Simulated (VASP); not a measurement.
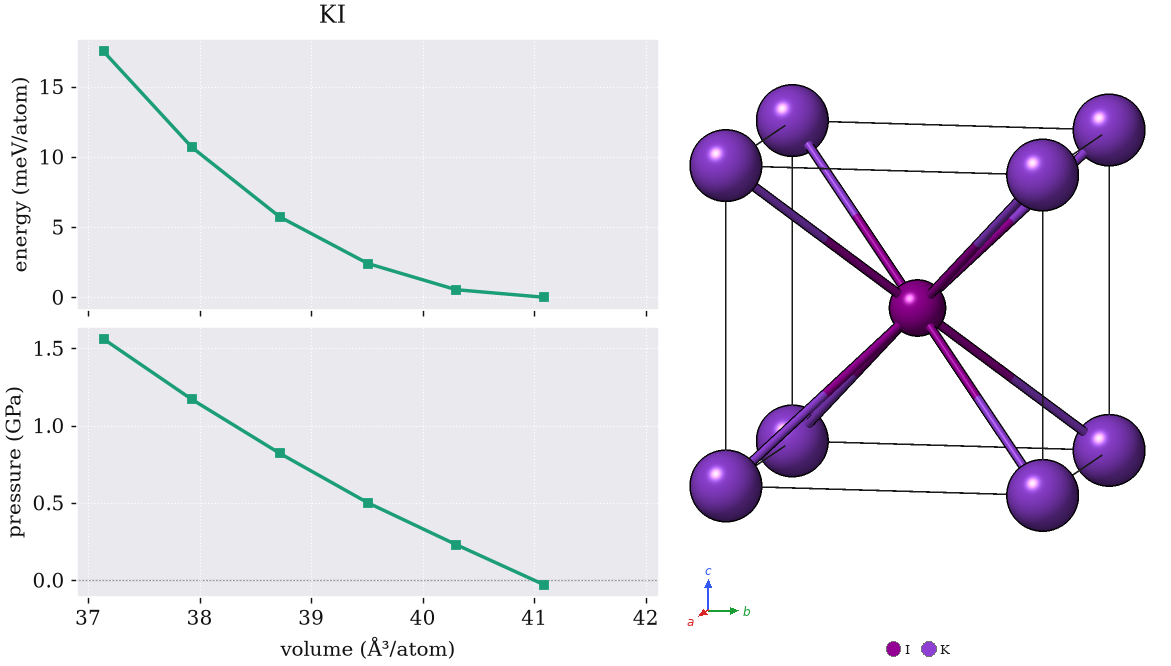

The figure shows the energy and pressure against volume for KI, space group Pm-3m (No. 221). The conventional cell is drawn beside the plot.

Cell as given: a = 4.291 Å, b = 4.291 Å, c = 4.291 Å, α = 90.00°, β = 90.00°, γ = 90.00°; 2 atoms.

Computed with VASP 6.6.1: plane-wave DFT, no spin polarisation; energies at scaled volumes of the given cell, shape and fractions fixed, counted from the fit's minimum, third-order Birch-Murnaghan fit. Level: PBE.

```tsv
setting	value
k mesh	6×6×6
occupations	Fermi–Dirac
smearing width	0.05 eV
potentials	VASP PAW PBE potentials, recommended
wave cutoff	520 eV
```

The point at volume 41.88 Å³/atom is left out of the plot. What does the calculation give there?

```
volume (Å³/atom)  energy (meV/atom)  pressure (GPa)
           41.88               0.63           -0.25
```

Wall-clock times with 2 atoms in the input: PBE equation of state (7 runs), 7.5 to 64 s each; PBE single point, 9.1 s. They ran on one MPI rank of Intel Xeon 6975P-C (Granite Rapids). This isn't a like-for-like benchmark. The hosts were shared with other jobs.
